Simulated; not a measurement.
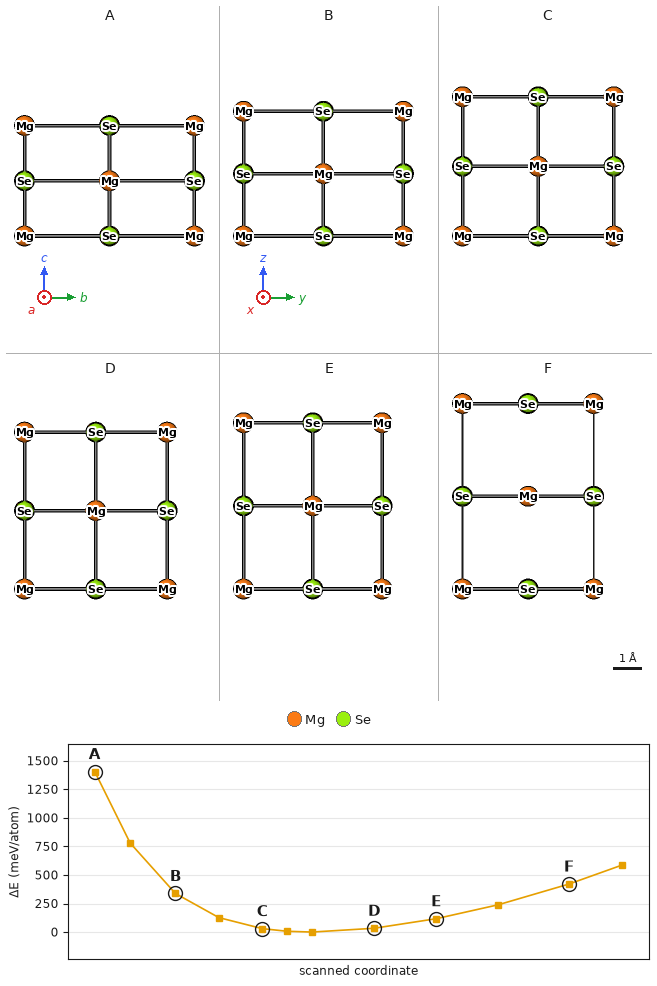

Frames of a one-coordinate scan of a crystal of MgSe (Fm-3m). x, y and z are the Cartesian axes of the input. A ball-and-stick model of the conventional cell (4 times the calculation's cell), seen along the a axis. Lengths and directions refer to the drawn axes.

Computed with DFT r2SCAN, scalar-relativistic, plane waves, PAW. (plane-wave cutoff 500 eV; k-point mesh 10 × 10 × 10; occupations gaussian; smearing width 0.05 eV; no spin polarisation). Energies (free energies at the smearing named) are counted from the cell as listed in its source, which wasn't relaxed.

Question: Which coordinate changes from frame to frame?

Answer: The ratio of the cell's length along z to its lengths across, counted as 1 for the reference, is changed at fixed volume (a tetragonal or Bain path), with the atoms kept at their fractional coordinates. In the frames the relative ratio is 0.65 (A), 0.78 (B), 0.92 (C), 1.10 (D), 1.20 (E), 1.414 (F). The lowest computed point lies at the relative ratio 1.00 (0 meV/atom). At the ends of the scan the energy is 1406 meV/atom (0.65) and 588 meV/atom (1.50). The unrelaxed reference is under a pressure of 0.8 GPa. The distortion takes the space group from Fm-3m to I4/mmm. At the relative ratio 1.50 the cell of the drawing goes a 5.451 → 4.762 Å, b 5.451 → 4.762 Å, c 5.451 → 7.143 Å.

Time and hardware: 12 of the runs behind this (r2SCAN single point; inputs of 2 atoms) needed 4.8 to 13 s of wall time each (median 9.6 s), on one thread of Arm Neoverse V1. Launch command: `dft run input.yaml --threads 1 --pin off --max-ram 2560MiB --backend cpu --events-out ev --progress --plain --runs-dir out`. The hosts were shared with other jobs. The program was a development build.
